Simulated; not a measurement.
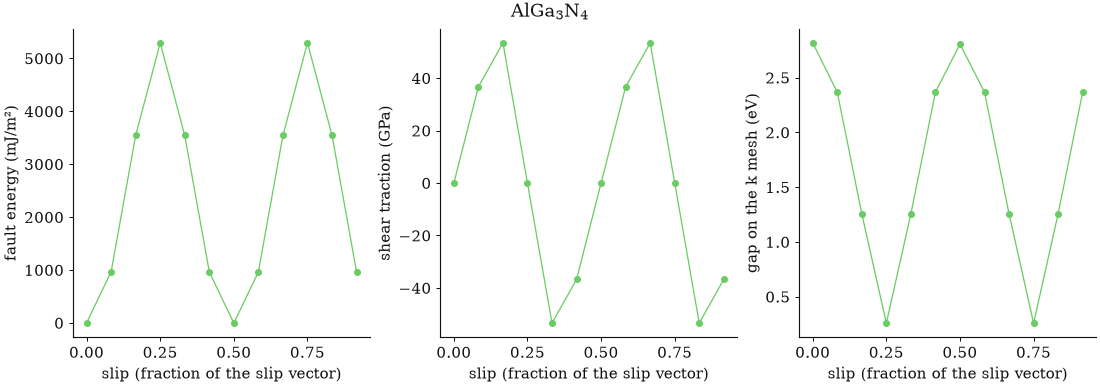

**Figure.** Fault energy, shear traction and gap on the k mesh against slip for AlGa₃N₄, space group P-43m (No. 215).

The points at slip 0.5833, 0.6667, 0.75, 0.8333 and 0.9167 follow from computed ones by symmetry.

The highest fault energy among the points, a lower bound to the barrier to rigid slip along this vector, is 5290 mJ/m² at slip 0.25; at slip 0.5 the energy lies below that of the undisturbed crystal (−5.8 mJ/m²), which is therefore not the lowest state along this slip. The shear traction goes from 0 GPa at slip 0.0000 to −37 GPa at 0.9167, not monotonically, with a low of −53 GPa at 0.3333 and a high of 53 GPa at 0.6667. The gap on the k mesh stays open and runs from 2.817 eV at slip 0.0000 to 2.367 eV at 0.9167, with its least value, 0.258 eV, at 0.2500. The spacing at cut is 1.14 Å.

How it was computed, with an electronic-structure code: rigid slide of a crystal across a plane by tilting cell vector c, one fault a cell, unrelaxed, by plane-wave density functional theory with PAW datasets, free energies less that of the undisturbed cell; scalar-relativistic. Level: r2SCAN, no spin polarisation.

```tsv
setting	value
wave cutoff	500 eV
k mesh	5×5×3
occupations	Gaussian
smearing width	0.05 eV
k shift	(0, 0, 0) (mesh steps)
start	relaxed
height of the cut	0 (fraction of cell vector c)
slip vector	(1, 1) (multiples of cell vectors a and b)
```

The given structure:
```yaml
crystal:
  lattice:
    - [0.00000, -4.46534, 0.00000]
    - [0.00000, 0.00000, -4.46534]
    - [8.93069, 0.00000, 0.00000]
  atoms:
    - { symbol: Al, position: [0.00000, 0.00000, 0.81385] }
    - { symbol: Al, position: [0.00000, 0.00000, 0.31385] }
    - { symbol: Ga, position: [0.50000, 0.00000, 0.06385] }
    - { symbol: Ga, position: [0.50000, 0.00000, 0.56385] }
    - { symbol: Ga, position: [0.00000, 0.50000, 0.06385] }
    - { symbol: Ga, position: [0.00000, 0.50000, 0.56385] }
    - { symbol: Ga, position: [0.50000, 0.50000, 0.81385] }
    - { symbol: Ga, position: [0.50000, 0.50000, 0.31385] }
    - { symbol: N, position: [0.24465, 0.75535, 0.19153] }
    - { symbol: N, position: [0.24465, 0.75535, 0.69153] }
    - { symbol: N, position: [0.75535, 0.24465, 0.19153] }
    - { symbol: N, position: [0.75535, 0.24465, 0.69153] }
    - { symbol: N, position: [0.24465, 0.24465, 0.93617] }
    - { symbol: N, position: [0.24465, 0.24465, 0.43617] }
    - { symbol: N, position: [0.75535, 0.75535, 0.93617] }
    - { symbol: N, position: [0.75535, 0.75535, 0.43617] }
```

Limits of the calculation: odd k mesh can miss points on the zone edge.

Time and hardware: 7 of the runs behind this (r2SCAN single point; inputs of 16 atoms) took 16 to 40 s of wall time each (median 31 s), on 2 threads of Intel Xeon Platinum 8259CL (Skylake/Cascade Lake). Launch command: `dft run input.yaml --threads 2 --pin off --max-ram 5120MiB --backend cpu --events-out ev --progress --plain --runs-dir out`. The hosts were shared, so the times are rough. The program was a development build.
